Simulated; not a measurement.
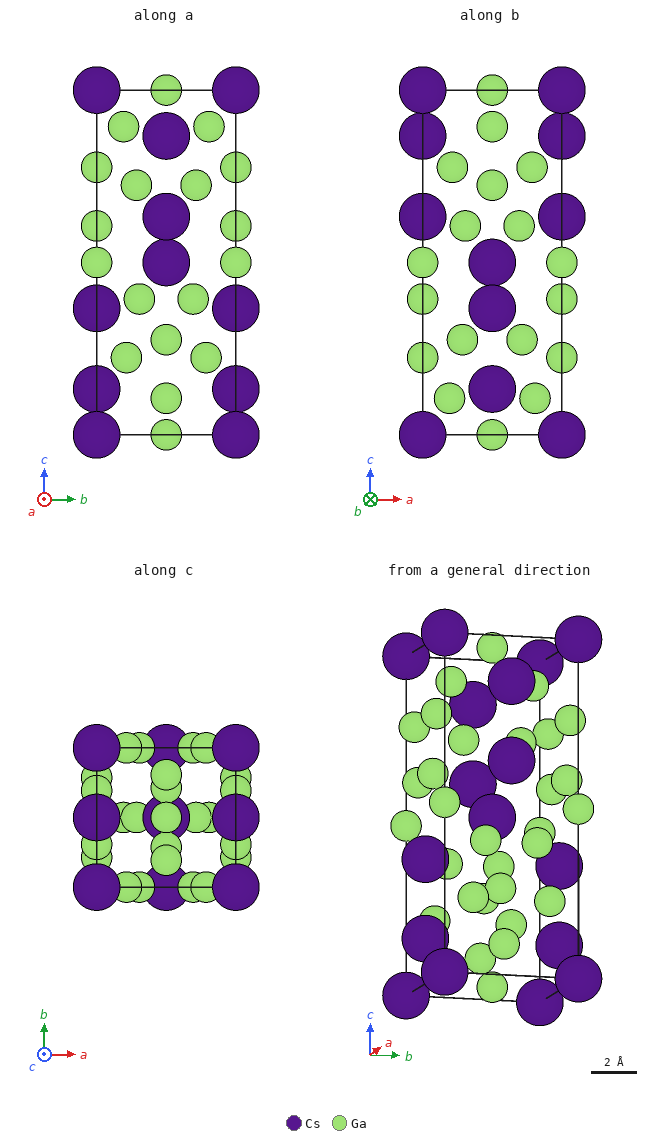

View along the a axis, along the b axis, along the c axis and from a general direction, drawn as a spheres-only model. The wireframe shows the conventional unit cell.

Edges and angles: a = 6.324 Å, b = 6.324 Å, c = 15.657 Å, α = 90.00°, β = 90.00°, γ = 90.00°.

### Which compound is drawn?

CsGa3. The cell holds 6 Cs, 18 Ga, counting shared atoms by their share.

### Lattice type?

Body-centred tetragonal.

The structure is a structure as deposited in the Crystallography Open Database, scaled to 96.8 % of the listed volume; no relaxation was done. It went into a calculation with the program.

Timing: the run behind this (12 atoms in its input) needed 5 min on one thread (processor not recorded). The program was a development build.
